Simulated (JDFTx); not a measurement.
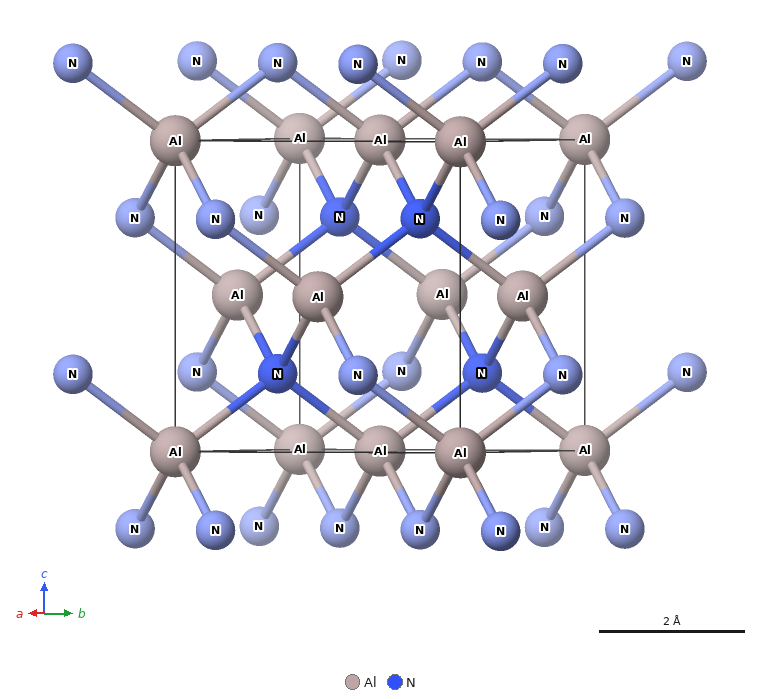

**Figure 1.** The input geometry (ball-and-stick view of the cell 4 times as large as that of the calculation, set on its symmetry axes, seen at an oblique angle; neighbours outside the cell are drawn fainter). An atom can appear more than once, as a periodic image.

Single-point calculation at one volume of an equation of state of AlN

System: AlN (F-43m, 2 atoms in the cell).
Method: Kohn-Sham DFT of a periodic cell, r2SCAN, SG15-PBE-1.2, no spin polarisation (JDFTx 1.7.0 (patched build)).

The structure derives from a Materials Project entry. It belongs to a series of runs on one base structure; here: volume scaled by 0.96.

## The program's output
```
*************** JDFTx 1.7.0 (patched build) ***************

Input parsed successfully to the following command list (including defaults):
[... the input with its defaults ...]

---------- Setting up symmetries ----------

Found 48 point-group symmetries of the bravais lattice
Found 24 space-group symmetries with basis
Applied RMS atom displacement 0 bohrs to make symmetries exact.

---------- Initializing the Grid ----------
R =
[            0      4.07137      4.07137  ]
[      4.07137            0      4.07137  ]
[      4.07137      4.07137            0  ]
unit cell volume = 134.975
G =
[   -0.77163    0.77163    0.77163  ]
[    0.77163   -0.77163    0.77163  ]
[    0.77163    0.77163   -0.77163  ]
Minimum fftbox size, Smin = [  52  52  52  ]
Chosen fftbox size, S = [  54  54  54  ]

---------- Initializing tighter grid for wavefunction operations ----------
R =
[            0      4.07137      4.07137  ]
[      4.07137            0      4.07137  ]
[      4.07137      4.07137            0  ]
unit cell volume = 134.975
G =
[   -0.77163    0.77163    0.77163  ]
[    0.77163   -0.77163    0.77163  ]
[    0.77163    0.77163   -0.77163  ]
Minimum fftbox size, Smin = [  40  40  40  ]
Chosen fftbox size, S = [  40  40  40  ]

---------- Exchange Correlation functional ----------
Initialized LibXC exchange functional 'Re-regularized SCAN exchange by Furness et al'
Initialized LibXC correlation functional 'Re-regularized SCAN correlation by Furness et al'

---------- Setting up pseudopotentials ----------
Width of ionic core gaussian charges (only for fluid interactions / plotting) set to 0

Reading pseudopotential file 'pseudo/Al.upf':
  'Al' pseudopotential, 'PBE' functional
  Generated using ONCVPSP code by D. R. Hamann
  11 valence electrons, 0 orbitals, 4 projectors, 602 radial grid points, with lMax = 1
  Core radius for overlap checks: 2.11 bohrs.

Reading pseudopotential file 'pseudo/N.upf':
  'N' pseudopotential, 'PBE' functional
  Generated using ONCVPSP code by D. R. Hamann
  5 valence electrons, 0 orbitals, 4 projectors, 602 radial grid points, with lMax = 1
  Core radius for overlap checks: 1.35 bohrs.

Initialized 2 species with 2 total atoms.

Folded 1 k-points by 10x10x10 to 1000 k-points.

---------- Setting up k-points, bands, fillings ----------
Adding inversion symmetry to k-mesh for non-inversion-symmetric unit cell.
Reduced to 47 k-points under symmetry.
Computing the number of bands and number of electrons
Calculating initial fillings.
nElectrons:  16.000000   nBands: 14   nStates: 47

----- Setting up reduced wavefunction bases (one per k-point) -----
average nbasis = 2280.005 , ideal nbasis = 2279.297

---------- Setting up ewald sum ----------
Optimum gaussian width for ewald sums = 1.849146 bohr.
Real space sum over 1331 unit cells with max indices [  5  5  5  ]
Reciprocal space sum over 2197 terms with max indices [  6  6  6  ]

---------- Allocating electronic variables ----------
Initializing wave functions:  (No orbitals for LCAO)  bandwidth-limited random numbers

Setting the auxilliary hamiltonian equal to the subspace hamiltonian.

-------- Electronic minimization -----------
Will mix electronic and kinetic density at each iteration.
	FillingsUpdate:  mu: +1.138665561  nElectrons: 16.000000
	FillingsUpdate:  mu: -0.066902929  nElectrons: 16.000000
SCF: Cycle:  0   F: -75.287279992085146   dF: -3.534e+01   |Residual|: 9.188e+00   |deigs|: 2.488e+00
	FillingsUpdate:  mu: +0.020749678  nElectrons: 16.000000
SCF: Cycle:  1   F: -77.696960264846254   dF: -2.410e+00   |Residual|: 1.116e+01   |deigs|: 3.767e-01
	FillingsUpdate:  mu: -0.361910116  nElectrons: 16.000000
SCF: Cycle:  2   F: -72.704452790372841   dF: +4.993e+00   |Residual|: 2.439e+01   |deigs|: 8.212e-01
	FillingsUpdate:  mu: +0.475562567  nElectrons: 16.000000
SCF: Cycle:  3   F: -79.208240677070449   dF: -6.504e+00   |Residual|: 2.212e+00   |deigs|: 2.308e+00
	FillingsUpdate:  mu: +0.447209147  nElectrons: 16.000000
SCF: Cycle:  4   F: -79.293065435321012   dF: -8.482e-02   |Residual|: 1.288e+00   |deigs|: 8.886e-02
	FillingsUpdate:  mu: +0.447870465  nElectrons: 16.000000
SCF: Cycle:  5   F: -79.306201325744468   dF: -1.314e-02   |Residual|: 4.777e-01   |deigs|: 7.175e-02
	FillingsUpdate:  mu: +0.448915657  nElectrons: 16.000000
SCF: Cycle:  6   F: -79.306690218823775   dF: -4.889e-04   |Residual|: 2.743e-01   |deigs|: 4.820e-02
	FillingsUpdate:  mu: +0.449594929  nElectrons: 16.000000
SCF: Cycle:  7   F: -79.307733697580915   dF: -1.043e-03   |Residual|: 8.441e-02   |deigs|: 1.807e-02
	FillingsUpdate:  mu: +0.449487299  nElectrons: 16.000000
SCF: Cycle:  8   F: -79.307849722014936   dF: -1.160e-04   |Residual|: 1.640e-02   |deigs|: 6.266e-03
	FillingsUpdate:  mu: +0.449415595  nElectrons: 16.000000
SCF: Cycle:  9   F: -79.307853309218103   dF: -3.587e-06   |Residual|: 7.920e-03   |deigs|: 1.330e-03
	FillingsUpdate:  mu: +0.449437562  nElectrons: 16.000000
SCF: Cycle: 10   F: -79.307857084967864   dF: -3.776e-06   |Residual|: 2.147e-03   |deigs|: 6.456e-04
	FillingsUpdate:  mu: +0.449421075  nElectrons: 16.000000
SCF: Cycle: 11   F: -79.307857155483731   dF: -7.052e-08   |Residual|: 5.954e-04   |deigs|: 2.434e-04
	FillingsUpdate:  mu: +0.449415924  nElectrons: 16.000000
SCF: Cycle: 12   F: -79.307857170478087   dF: -1.499e-08   |Residual|: 1.773e-04   |deigs|: 2.315e-05
	FillingsUpdate:  mu: +0.449414652  nElectrons: 16.000000
SCF: Cycle: 13   F: -79.307857173325232   dF: -2.847e-09   |Residual|: 8.541e-05   |deigs|: 1.166e-05
	FillingsUpdate:  mu: +0.449413505  nElectrons: 16.000000
SCF: Cycle: 14   F: -79.307857173490504   dF: -1.653e-10   |Residual|: 4.406e-05   |deigs|: 8.163e-06
	FillingsUpdate:  mu: +0.449412534  nElectrons: 16.000000
SCF: Cycle: 15   F: -79.307857173525562   dF: -3.506e-11   |Residual|: 1.572e-05   |deigs|: 7.381e-06
SCF: Converged (|Delta E|<1.000000e-09 for 2 iters).

Setting wave functions to eigenvectors of Hamiltonian

# Stress tensor in Cartesian coordinates [Eh/a0^3]:
[ -0.000362037            0            0  ]
[            0 -0.000362037            0  ]
[            0            0 -0.000362037  ]

# Ionic positions in lattice coordinates:
ion Al   0.000000000000000   0.000000000000000   0.000000000000000 1
ion N   0.250000000000000   0.250000000000000   0.250000000000000 1

# Forces in Cartesian coordinates:
force Al   0.000000000000000  -0.000000000000000   0.000000000000000 1
force N  -0.000000000000000   0.000000000000000   0.000000000000000 1

# Energy components:
   Eewald =      -46.5201342709951433
       EH =       19.2171610202520746
     Eloc =      -62.5840059041158270
      Enl =      -15.8525304814182046
      Exc =      -10.5859285412341873
       KE =       37.0175810039857112
-------------------------------------
     Etot =      -79.3078571735255622
       TS =        0.0000000000000004
-------------------------------------
        F =      -79.3078571735255622

IonicMinimize: Iter:   0  F: -79.307857173525562  |grad|_K:       -nan
IonicMinimize: None of the convergence criteria satisfied after 0 iterations.

Dumping 'run.eigStats' ...
	eMin: -3.458363 at state 0 ( [ +0.000000 +0.000000 +0.000000 ] spin 0 )
	HOMO: +0.354806 at state 0 ( [ +0.000000 +0.000000 +0.000000 ] spin 0 )
	mu  : +0.449413
	LUMO: +0.499762 at state 30 ( [ +0.000000 +0.500000 +0.500000 ] spin 0 )
	eMax: +1.311034 at state 30 ( [ +0.000000 +0.500000 +0.500000 ] spin 0 )
	HOMO-LUMO gap: +0.144955
	Optical gap  : +0.186687 at state 0 ( [ +0.000000 +0.000000 +0.000000 ] spin 0 )
Done!
```

This output came from the following input.

## Input file
```
lattice Face-Centered Cubic 8.1427411098
coords-type Lattice
ion Al     0.0000000000     0.0000000000     0.0000000000 1
ion N      0.2500000000     0.2500000000     0.2500000000 1

ion-species pseudo/Al.upf
ion-species pseudo/N.upf
elec-cutoff 50 400
elec-ex-corr mgga-x-r2scan mgga-c-r2scan
kpoint-folding 10 10 10
elec-smearing Fermi 0.0018374661
elec-n-bands 14
electronic-SCF nIterations 100 energyDiffThreshold 1e-09
electronic-minimize nIterations 30 energyDiffThreshold 1e-7
forces-output-coords Cartesian

dump-name run.$VAR
dump End Ecomponents EigStats BandEigs Kpoints Forces Stress
```

Run as:
```bash
jdftx -c 1 -i AlN.in -o AlN.out
```

## Summary

- outcome: converged
- space group (tolerance 0.01 Å): F-43m (216)
- electrons treated: 16
- free energy: −2158.0767 eV
- gap on the k-point mesh: 3.94 eV
- pressure: 10.65 GPa
- largest force (length of the vector): under 0.001 eV/Å
- hardware: 1 thread of Intel Xeon (Sapphire Rapids), 32 GiB of memory available, shared host
- wall time: 2.9 min
- peak memory: 0.15 GiB

Points of doubt noted for this run: metagga forces on grid. The cell is under a pressure of 10.7 GPa at this level, so it is not at its volume of zero pressure.
